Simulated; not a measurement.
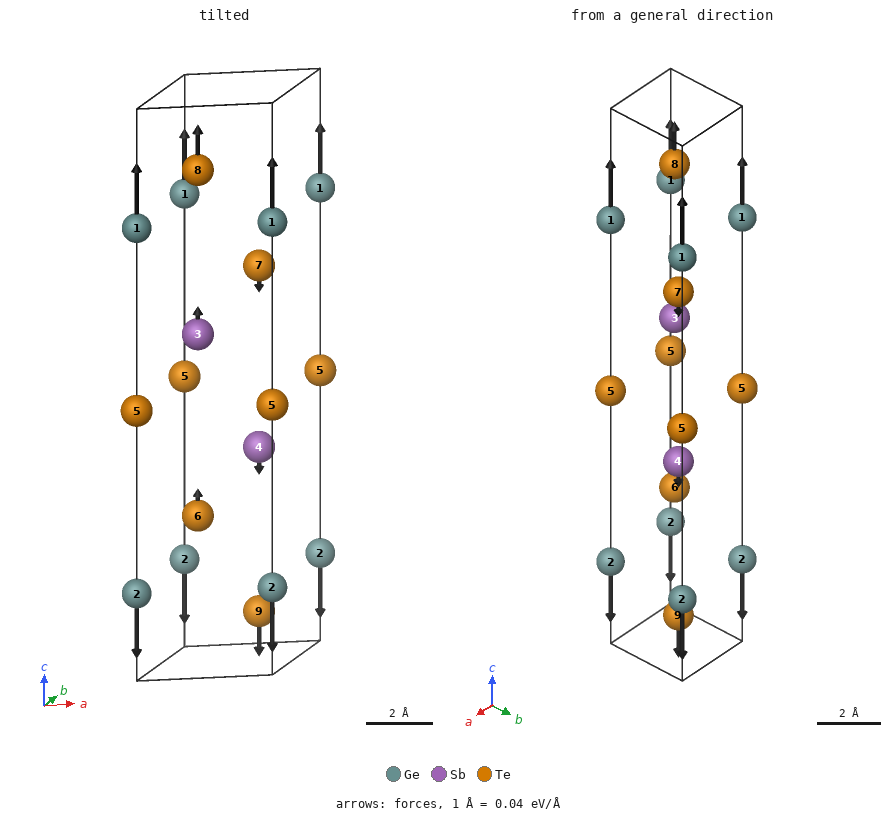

View slightly off an axis and from a general direction, drawn as a spheres-only model. The wireframe shows the simulation cell. The arrows are the computed forces on the atoms.

System: Ge2Sb2Te5. Results below were computed with DFT PBEsol, scalar-relativistic, plane waves, PAW; the settings were a cutoff energy of 420 eV, k-grid 11×11×3, Gaussian smearing of 0.15 eV, no spin polarisation.

### Could this be the end point of a relaxation?

No. The atoms still feel forces of up to about 0.066 eV/Å, above a usual threshold of 0.01 to 0.03 eV/Å.

### Which atom is pushed hardest?

Ge1 and Ge2, about 0.066 eV/Å.

The model was built from a structure listed in the Materials Project. The crystal was then opened or pressed together across a cut. The program was used for an electronic-structure calculation on it.

Run time: the PBEsol single point behind this (9 atoms in its input) took 26 s of wall time on 2 threads of Intel Xeon Platinum 8375C (Ice Lake), with a peak memory of 1.1 GiB. The host was shared, so the time is rough. The program was a development build.
